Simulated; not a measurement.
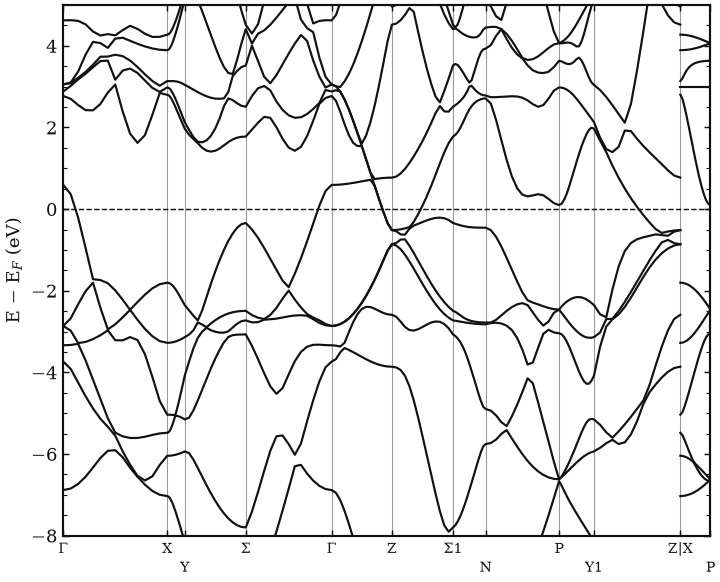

Band structure. Energies are counted from the Fermi level.

Which of these calculations gave it?
A. AuTe2, space group C2/m (No. 12), 3 atoms in the primitive cell (a = 4.22 Å, b = 4.22 Å, c = 5.07 Å, α = 90.03°, β = 90.03°, γ = 63.07°); PBEsol+U
B. cubic perovskite-type KNiF3, space group Pm-3m (No. 221), 5 atoms in the cell (cubic a = 4.000 Å); r2SCAN
C. WSi2, space group I4/mmm (No. 139), 3 atoms in the primitive cell (a = 3.214 Å, c = 7.830 Å (tetragonal axes)); RPBE

C. A metal: 2 bands cross the Fermi level along this path. At Γ the nearest levels lie 2.86 eV below and 0.59 eV above the Fermi level. A body-centred tetragonal lattice: the path Γ–X–Y–Σ–Γ–Z–Σ1–N–P–Y1–Z|X–P runs through the special points of its Brillouin zone.

Computed with an electronic-structure code: RPBE, built-in PAW, no spin polarisation, no spin-orbit coupling, 12×12×12 k mesh, 420 eV cutoff, Fermi-Dirac smearing of 0.05 eV.

Spin-orbit coupling is left out, which matters for W. The PAW data sets were made with another functional. The cell is at 6 GPa in this functional. In reduced coordinates of the cell that was run, X is (0, 0, 0.5), Y is (−0.084, 0.084, 0.5), Σ is (−0.292, 0.292, 0.292), Z is (0.5, 0.5, −0.5), Σ1 is (0.292, 0.708, −0.292), N is (0, 0.5, 0), P is (0.25, 0.25, 0.25) and Y1 is (0.5, 0.5, −0.084).

Time and hardware: 3 timed runs behind this (inputs of 3 to 5 atoms) needed 3.6 to 67 s of wall time each, on 2 to 4 threads of various Arm Neoverse and Intel Xeon processors. Of these: RPBE band structure (3 atoms), 3.6 s on 2 threads; r2SCAN band structure (5 atoms), 67 s on 4 threads. This isn't a like-for-like benchmark. The hosts were shared, and the program was a development build.
